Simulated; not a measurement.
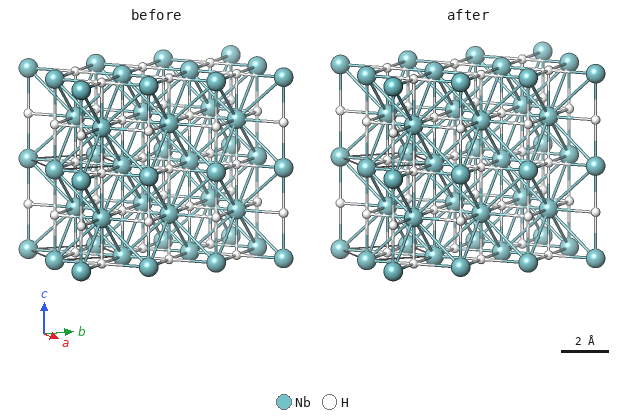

The structure of crystalline NbH (set up in I4/mmm) before (left) and after (right) a relaxation, at one scale.

A ball-and-stick model of the cell of the calculation, repeated 2 × 3 × 2 with one cell outlined, seen slightly off an axis.

Case: biaxial strain in the a-b plane of -2.0 %; c and atoms relaxed.

Theory: DFT PBEsol, scalar-relativistic, plane waves, PAW. Settings: plane-wave cutoff 420 eV; k-point mesh 14 × 14 × 12; occupations gaussian; smearing width 0.1 eV; no spin polarisation; cell relaxed at fixed a, b, gamma; force threshold 0.008 eV/Å; at most 40 steps.

> Describe what moved and what it gained.

Over 3 accepted moves (4 points after the start) the energy falls by 2.9 meV per atom. All forces vanish by symmetry, so only the cell relaxes. Pressure: 5.63 GPa at the start and 1.26 GPa at the end. The SCF was repeated once at an unchanged geometry on a basis and grid sized afresh for the cell, which shifted the energy by 0.1 meV per atom at most. No atom moves by more than 0.005 Å relative to the cell. The drawn cell changes as follows: a = b unchanged at 3.114 Å, c 3.950 → 4.026 Å (+1.9 %); the volume changes by +1.9 %. Among the contacts that change: H–Nb 1.975 → 2.013 Å, Nb–Nb 2.958 → 2.983 Å. The space group stays I4/mmm (No. 139).

The PBEsol cell relaxation behind this (4 atoms in its input) took 42 s (wall time) on one thread (processor not recorded). The program was a development build.
